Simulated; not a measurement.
SrHfO3: band-structure calculation

- system: SrHfO3 (20 atoms in the cell)
- method: DFT, r2SCAN, plane waves, PAW, no spin polarisation

The structure derives from a Materials Project entry. The geometry comes from this level: r2SCAN. Figures and captions count atoms from 1; the log counts them from 0 in places.

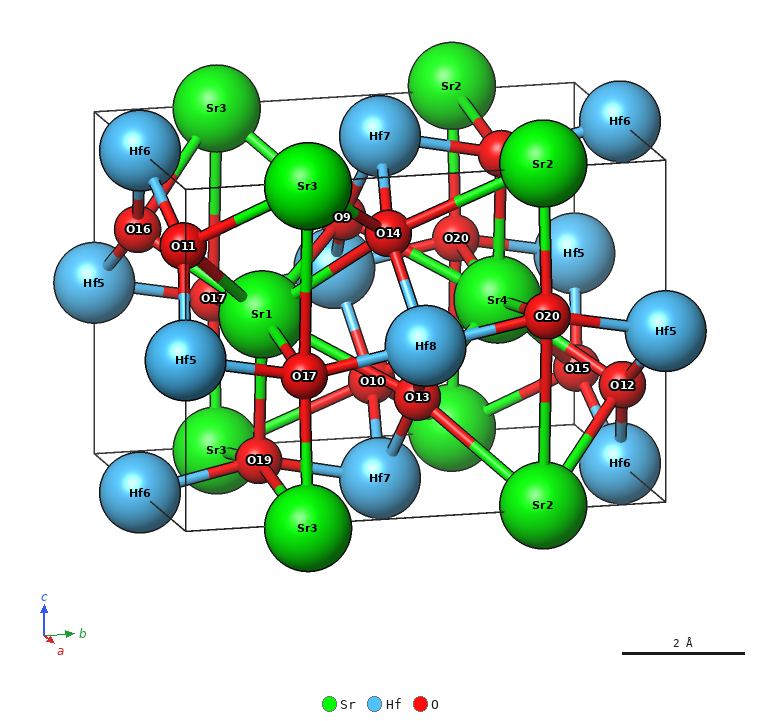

The input geometry (ball-and-stick view of the cell of the calculation, seen slightly off an axis; atoms are numbered from 1 in the order of the input). An atom can appear more than once, as a periodic image.

### Summary

```tsv
quantity	value
outcome	converged
space group (tolerance 0.01 Å)	Pnma (62)
electrons treated	216
free energy	−84017.5655 eV
Fermi energy	10.492 eV
gap on the k-point mesh	4.78 eV
pressure	0.01 GPa
largest force (length of the vector)	0.002 eV/Å
hardware	1 × NVIDIA H100 80GB HBM3, 2 threads of AMD EPYC (Zen 3), 1656 GiB of memory available, shared host
wall time	6.9 s (CPU time 8.3 s)
peak memory	1.6 GiB
```

### Remarks

Spin–orbit coupling is left out, which matters for Hf.

### Input file
```yaml
crystal:
  lattice:
    - [5.7977437837, 0.0, 0.0]
    - [0.0, 8.1644986601, 0.0]
    - [0.0, 0.0, 5.7681073932]
  atoms:
    - { symbol: Sr, position: [0.5264252351, 0.25, 0.5056843665] }
    - { symbol: Sr, position: [0.9735747649, 0.75, 0.0056843665] }
    - { symbol: Sr, position: [0.0264252351, 0.25, 0.9943156335] }
    - { symbol: Sr, position: [0.4735747649, 0.75, 0.4943156335] }
    - { symbol: Hf, position: [0.0, 0.0, 0.5] }
    - { symbol: Hf, position: [0.5, 0.0, 0.0] }
    - { symbol: Hf, position: [0.5, 0.5, 0.0] }
    - { symbol: Hf, position: [0.0, 0.5, 0.5] }
    - { symbol: O, position: [0.2824264688, 0.4635629258, 0.7174670691] }
    - { symbol: O, position: [0.2175735312, 0.5364370742, 0.2174670691] }
    - { symbol: O, position: [0.7824264688, 0.0364370742, 0.7825329309] }
    - { symbol: O, position: [0.7175735312, 0.9635629258, 0.2825329309] }
    - { symbol: O, position: [0.7175735312, 0.5364370742, 0.2825329309] }
    - { symbol: O, position: [0.7824264688, 0.4635629258, 0.7825329309] }
    - { symbol: O, position: [0.2175735312, 0.9635629258, 0.2174670691] }
    - { symbol: O, position: [0.2824264688, 0.0364370742, 0.7174670691] }
    - { symbol: O, position: [0.9848077657, 0.25, 0.4306277619] }
    - { symbol: O, position: [0.5151922343, 0.75, 0.9306277619] }
    - { symbol: O, position: [0.4848077657, 0.25, 0.0693722381] }
    - { symbol: O, position: [0.0151922343, 0.75, 0.5693722381] }
kpoints:
  mp_grid: { grid: [4, 4, 4] }
  band_path:
    path:
      - [0.0, 0.0, 0.0]
      - [0.5, 0.0, 0.0]
      - [0.5, 0.5, 0.0]
      - [0.0, 0.5, 0.0]
      - [0.0, 0.0, 0.5]
      - [0.5, 0.0, 0.5]
      - [0.5, 0.5, 0.5]
      - [0.0, 0.5, 0.5]
    npoints: 1
hamiltonian:
  xc: r2scan
scf:
  occupations: { method: fixed }
  n_extra_bands: 9
output:
  forces: true
  stress: true
  eigenvalues: true
```

### Output
```
scf.n_extra_bands = 9 over 108 filled bands (N_el = 216.0): the run solves 117 bands
Engine: dft, x86_64-unknown-linux-gnu
Pseudopotentials: kind: paw
Pseudopotential: Sr, paw, valence charge 10, recommended cutoff 500 eV (meta_gga), Sr.paw
Pseudopotential: Hf, paw, valence charge 26, recommended cutoff 500 eV (meta_gga), Hf.paw
Pseudopotential: O, paw, valence charge 6, recommended cutoff 500 eV (meta_gga), O.paw
Functional definition: r2SCAN
  parameter k0 = 0.174
  parameter k1 = 0.065
  parameter a1 = 4.9479
  exchange = r2scan_x(k0 = k0, k1 = k1, a1 = a1)
  correlation = r2scan_c
Crystal: 20 atoms, lattice volume = 273.037 Å³
Basis set: ecut = 500 eV, 6937 PW (Γ), exchange–correlation on 180×240×180 points (64 copies of the dense FFT grid, shifted against one another)
Bands: 117, of which v1, the nominal top of the filled ones, is band 108 counted from 1 (107 counted from 0)
Symmetry: 8 space group operations
Space group: Pnma (ITA 62), of the structure as read, at distance tolerance 6.5e-5 Å
k-points: 27 of 64
Non-local potential: Sr, projectors of the file, l = 0: 3, l = 1: 2, l = 2: 2
Non-local potential: Hf, projectors of the file, l = 0: 3, l = 1: 2, l = 2: 2, l = 3: 3
Non-local potential: O, projectors of the file, l = 0: 2, l = 1: 2, l = 2: 1
PAW form: soft (Blöchl's): semilocal exchange-correlation on the pseudo side does not see the compensation charge
PAW frozen core: Sr, regenerated for the run's functional (the file was generated under x = pbe(κ = 0.804, μ = 0.2195149727645171), c = pbe(β = 0.06672455060314922))
PAW frozen core: Hf, regenerated for the run's functional (the file was generated under x = pbe(κ = 0.804, μ = 0.2195149727645171), c = pbe(β = 0.06672455060314922))
PAW frozen core: O, regenerated for the run's functional (the file was generated under x = pbe(κ = 0.804, μ = 0.2195149727645171), c = pbe(β = 0.06672455060314922))
PAW one-centre angular grid: Sr, 302 points (default); XC on 160 Gauss nodes
PAW one-centre angular grid: Hf, 974 points (default); XC on 160 Gauss nodes
PAW one-centre angular grid: O, 302 points (default); XC on 160 Gauss nodes
Initial density: superposition of atomic densities (neutral atoms: chi_scale 0, normalization atom), corrected by the library's trained network
Initial wavefunctions: pseudopotential atomic-orbital guess
Functional: x = r2scan, c = r2scan; τ floored in thin density (d = 2e-4 eV/Å³)
SCF iter   1: F=—  HF=-84017.140961 eV  |F-HF|=—  |Δ(HF+E_count)|=         —  Δρ=8.99e-3  dr2=2.11e-1  dr2_τ=9.81e-1  ethr=1.77e-3  ⟨swp⟩=5.1  Hψ=11415  notcnv=0  defer=138
preconditioner: auto → Resta (q_TF=auto, 2.624 Å⁻¹)  ε∞=4.5  [insulator: Δε(μ)=4.918 eV  Ē_g=17.094 eV  n_scr=90 (ndim 8)  ℏωp=31.8 eV  f_vac=0.008  ε∞_Penn≈4.5]
SCF iter   2: F=—  HF=-84017.569731 eV  |F-HF|=—  |Δ(HF+E_count)|=   4.29e-1  Δρ=4.67e-3  dr2=4.28e-2  dr2_τ=7.42e-3  ethr=9.75e-5  ⟨swp⟩=2.8  Hψ=6927  notcnv=0  defer=182
SCF iter   3: F=—  HF=-84017.566077 eV  |F-HF|=—  |Δ(HF+E_count)|=   3.65e-3  Δρ=2.90e-3  dr2=1.04e-2  dr2_τ=1.98e-3  ethr=1.98e-5  ⟨swp⟩=2.2  Hψ=4873  notcnv=0  defer=184
SCF iter   4: F=—  HF=-84017.565682 eV  |F-HF|=—  |Δ(HF+E_count)|=   3.94e-4  Δρ=7.03e-4  dr2=1.44e-3  dr2_τ=2.76e-4  ethr=4.83e-6  ⟨swp⟩=2.1  Hψ=4868  notcnv=0  defer=183
SCF iter   5: F=—  HF=-84017.565649 eV  |F-HF|=—  |Δ(HF+E_count)|=   3.36e-5  Δρ=2.14e-4  dr2=6.38e-5  dr2_τ=9.85e-6  ethr=6.68e-7  ⟨swp⟩=2.0  Hψ=5449  notcnv=0  defer=183
SCF iter   6: F=—  HF=-84017.565468 eV  |F-HF|=—  |Δ(HF+E_count)|=   1.80e-4  Δρ=5.89e-5  dr2=7.82e-6  dr2_τ=1.21e-6  ethr=2.95e-8  ⟨swp⟩=2.0  Hψ=5881  notcnv=0  defer=153
SCF iter   7: F=—  HF=-84017.565467 eV  |F-HF|=—  |Δ(HF+E_count)|=   1.08e-6  Δρ=1.08e-5  dr2=3.07e-7  dr2_τ=4.89e-8  ethr=3.62e-9  ⟨swp⟩=2.0  Hψ=5449  notcnv=0  defer=152
SCF iter   8: F=-84017.565467 eV  HF=-84017.565467 eV  |F-HF|=3.22e-9  |Δ(HF+E_count)|=   3.84e-8  Δρ=2.22e-6  dr2=1.22e-8  dr2_τ=1.20e-9  ethr=4.63e-11  ⟨swp⟩=13.9  Hψ=19776  notcnv=0
SCF 1 converged in 8 iterations: F = -84017.565467 eV  dr2 = 1.22e-8
  greatest PAW one-centre occupation: 0.999 electrons in one spin orbital (limit 2), on the Hf atom at site 5 (counted from 0), in its partial waves of l = 3
NSCF: frozen V_eff on 8 k-points
SCF converged after 8 iterations
Free energy (F): -84017.565467 eV
Harris-Foulkes:  -84017.565467 eV  (|F-HF|=3.22e-9)
Internal energy: -84017.565467 eV  (E = F + TS)
E sigma→0 (E₀):  -84017.565467 eV
Fermi energy:    10.491779 eV
--- Per-component energies (eV) ---
  E_band       = -608.224405
  E_kinetic    = 4796.163995
  E_local      = -32249.858355  (includes V_loc(G=0)·N_el)
  E_nonlocal   = -3612.736959
  E_hartree    = 14187.321687
  E_xc         = -2681.116012
  E_vxc        = -3168.925783  (∫ρ·V_xc dr)
  E_paw        = -40592.553805  (= ΣΔE_a)
  E_vpaw       = 5075.173796  (= ΣTr[D̂ρ^β])
  E_aug_tail   = 0.012194  (compensation charges beyond the density's cutoff)
  E_vtau       = 177.296626  (kinetic-family band-sum trace: ∫τ·v_τ [+ j·A + Jᵃ·Aᵃ] dr)
  E_ewald      = -23865.116862
  E_core_change = 0.318650  (= ΣΔE_core)
  E_smearing   = -0.000000  (= −TS)
  E_closure    = 0.000000  (closes the sum)
  Σ components = -84017.565467   (vs F -84017.565467, Δ=0.00e0)
--- Forces (eV/Å), atoms counted from 1 ---
  atom   1  Sr    -0.00019014     0.00000000     0.00005204
  atom   2  Sr     0.00019014     0.00000000     0.00005204
  atom   3  Sr    -0.00019014     0.00000000    -0.00005204
  atom   4  Sr     0.00019014     0.00000000    -0.00005204
  atom   5  Hf     0.00000000     0.00000000     0.00000000
  atom   6  Hf     0.00000000     0.00000000     0.00000000
  atom   7  Hf     0.00000000     0.00000000     0.00000000
  atom   8  Hf     0.00000000     0.00000000     0.00000000
  atom   9  O      0.00016484    -0.00028538     0.00067146
  atom  10  O     -0.00016484     0.00028538     0.00067146
  atom  11  O      0.00016484     0.00028538    -0.00067146
  atom  12  O     -0.00016484    -0.00028538    -0.00067146
  atom  13  O     -0.00016484     0.00028538    -0.00067146
  atom  14  O      0.00016484    -0.00028538    -0.00067146
  atom  15  O     -0.00016484    -0.00028538     0.00067146
  atom  16  O      0.00016484     0.00028538     0.00067146
  atom  17  O      0.00021598    -0.00000000     0.00170228
  atom  18  O     -0.00021598    -0.00000000     0.00170228
  atom  19  O      0.00021598    -0.00000000    -0.00170228
  atom  20  O     -0.00021598     0.00000000    -0.00170228
  max |Σ_I F_I| component: 2.44e-19 eV/Å
--- Stress (GPa, compression-positive) ---
        0.008948       0.000000       0.000000
        0.000000       0.000969       0.000000
        0.000000       0.000000       0.015411
  P = ⅓ Tr σ = 0.0084 GPa (0.084 kbar)
--- Band table (eV; the first three rows and the last of 27) ---
  k-point 0: bands = ["-50.7045", "-50.7036", "-50.7027", "-50.7018", "-22.8030", "-22.7934", "-22.7768", "-22.7662", "-18.9775", "-18.9641", "-18.9616", "-18.9597", "-18.9535", "-18.9485", "-18.8164", "-18.8105", "-18.8026", "-18.7975", "-18.7961", "-18.7956", "-7.2778", "-7.1000", "-6.7887", "-6.7083", "-6.5777", "-6.5512", "-6.2654", "-6.1607", "-5.8766", "-5.8714", "-5.7885", "-5.7533", "-4.2873", "-4.2644", "-4.2570", "-4.2430", "-4.1740", "-4.1041", "-4.0840", "-4.0790", "-4.0515", "-3.8479", "-3.7777", "-3.6756", "0.9419", "0.9428", "0.9444", "0.9452", "0.9474", "0.9525", "0.9829", "0.9829", "0.9859", "0.9865", "0.9884", "0.9888", "0.9898", "0.9899", "0.9913", "0.9930", "0.9953", "0.9985", "1.0017", "1.0036", "1.0048", "1.0061", "1.0471", "1.0654", "1.0656", "1.0675", "1.0691", "1.0703", "6.4534", "6.4851", "6.6133", "6.7399", "6.8601", "6.8788", "6.9106", "7.4699", "7.4931", "7.5165", "8.4990", "8.5134", "8.5632", "8.6992", "8.7141", "8.7644", "8.8010", "8.8053", "8.8323", "8.8763", "9.0091", "9.4636", "9.4667", "9.7166", "9.7680", "9.8160", "9.8453", "10.2368", "10.2548", "10.2715", "10.3044", "10.3754", "10.4058", "10.4303", "10.4556", "10.4918", "15.2749", "15.3202", "15.3545", "15.8066", "16.6657", "16.9730", "17.2604", "17.2790", "17.6370"]
  k-point 1: bands = ["-50.7042", "-50.7033", "-50.7029", "-50.7020", "-22.7998", "-22.7891", "-22.7810", "-22.7696", "-18.9681", "-18.9646", "-18.9396", "-18.9372", "-18.9359", "-18.9319", "-18.8336", "-18.8331", "-18.8247", "-18.8215", "-18.8011", "-18.7971", "-7.1007", "-7.0932", "-6.9115", "-6.6208", "-6.5120", "-6.4582", "-6.2147", "-6.1908", "-6.0989", "-5.9391", "-5.9179", "-5.8737", "-4.2619", "-4.2487", "-4.2375", "-4.1980", "-4.1891", "-4.0816", "-4.0268", "-4.0072", "-3.9811", "-3.8395", "-3.8106", "-3.7085", "0.9444", "0.9505", "0.9541", "0.9554", "0.9583", "0.9606", "0.9841", "0.9859", "0.9876", "0.9885", "0.9888", "0.9889", "0.9896", "0.9896", "0.9900", "0.9940", "0.9944", "0.9993", "1.0007", "1.0009", "1.0021", "1.0044", "1.0353", "1.0420", "1.0445", "1.0453", "1.0541", "1.0679", "6.6070", "6.6260", "6.8138", "7.0769", "7.0777", "7.1920", "7.2550", "7.3559", "7.5735", "7.6984", "7.8773", "8.1740", "8.4255", "8.4353", "8.5104", "8.6139", "8.6553", "8.7216", "8.8185", "9.0946", "9.3055", "9.3900", "9.5196", "9.5868", "9.6504", "9.7468", "9.8230", "9.8263", "9.8372", "10.0052", "10.1415", "10.3292", "10.3394", "10.3423", "10.3639", "10.4283", "15.6160", "15.6883", "15.8423", "16.2464", "17.0374", "17.1857", "17.2376", "17.4078", "17.4154"]
  k-point 2: bands = ["-50.7036", "-50.7036", "-50.7027", "-50.7027", "-22.7913", "-22.7913", "-22.7786", "-22.7786", "-18.9651", "-18.9651", "-18.8885", "-18.8885", "-18.8869", "-18.8869", "-18.8791", "-18.8791", "-18.8769", "-18.8769", "-18.8000", "-18.8000", "-7.0543", "-7.0543", "-6.6551", "-6.6551", "-6.3564", "-6.3564", "-6.3471", "-6.3471", "-6.1444", "-6.1444", "-6.0070", "-6.0070", "-4.2272", "-4.2272", "-4.2232", "-4.2232", "-4.1319", "-4.1319", "-3.9060", "-3.9060", "-3.9031", "-3.9031", "-3.7824", "-3.7824", "0.9475", "0.9475", "0.9848", "0.9848", "0.9852", "0.9852", "0.9886", "0.9886", "0.9892", "0.9892", "0.9920", "0.9920", "0.9931", "0.9931", "0.9934", "0.9934", "0.9939", "0.9939", "0.9950", "0.9950", "0.9971", "0.9971", "1.0016", "1.0016", "1.0038", "1.0038", "1.0630", "1.0630", "6.6455", "6.6455", "7.3039", "7.3039", "7.5717", "7.5717", "7.7764", "7.7764", "7.7833", "7.7833", "8.0431", "8.0431", "8.0801", "8.0801", "8.0986", "8.0986", "8.3009", "8.3009", "8.8147", "8.8147", "9.0437", "9.0437", "9.2813", "9.2813", "9.5678", "9.5678", "10.0241", "10.0241", "10.0728", "10.0728", "10.0734", "10.0734", "10.1392", "10.1392", "10.2717", "10.2717", "16.3612", "16.3612", "16.5348", "16.5348", "16.8503", "16.8503", "17.2570", "17.2570", "17.7112"]
  k-point 26: bands = ["-50.7031", "-50.7031", "-50.7031", "-50.7031", "-22.7851", "-22.7851", "-22.7851", "-22.7851", "-18.9639", "-18.9639", "-18.9639", "-18.9639", "-18.8841", "-18.8841", "-18.8841", "-18.8841", "-18.7988", "-18.7988", "-18.7988", "-18.7988", "-7.0069", "-7.0069", "-7.0069", "-7.0069", "-6.3268", "-6.3268", "-6.3268", "-6.3268", "-5.9938", "-5.9938", "-5.9938", "-5.9938", "-4.1794", "-4.1794", "-4.1794", "-4.1794", "-4.0339", "-4.0339", "-4.0339", "-4.0339", "-3.7615", "-3.7615", "-3.7615", "-3.7615", "0.9495", "0.9495", "0.9495", "0.9495", "0.9865", "0.9865", "0.9865", "0.9865", "0.9880", "0.9880", "0.9880", "0.9880", "0.9902", "0.9902", "0.9902", "0.9902", "0.9990", "0.9990", "0.9990", "0.9990", "1.0037", "1.0037", "1.0037", "1.0037", "1.0568", "1.0568", "1.0568", "1.0568", "6.6384", "6.6384", "6.6384", "6.6384", "7.3754", "7.3754", "7.3754", "7.3754", "7.9017", "7.9017", "7.9017", "7.9017", "8.5367", "8.5367", "8.5367", "8.5367", "8.7356", "8.7356", "8.7356", "8.7356", "9.0951", "9.0951", "9.0951", "9.0951", "9.6142", "9.6142", "9.6142", "9.6142", "9.9517", "9.9517", "9.9517", "9.9517", "10.2282", "10.2282", "10.2282", "10.2282", "16.5537", "16.5537", "16.5537", "16.5537", "17.2836", "17.2836", "17.2836", "17.2836", "18.0077"]
```

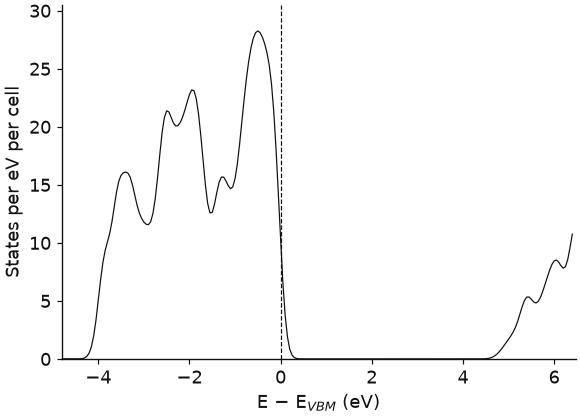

Density of states (the curve is built from the levels of the k mesh with Gaussians 0.3 eV wide, which also blur the band edges), with energies from the valence-band top. There is a gap of 4.78 eV on the k-point mesh. Small ripples come from the finite k-point mesh.
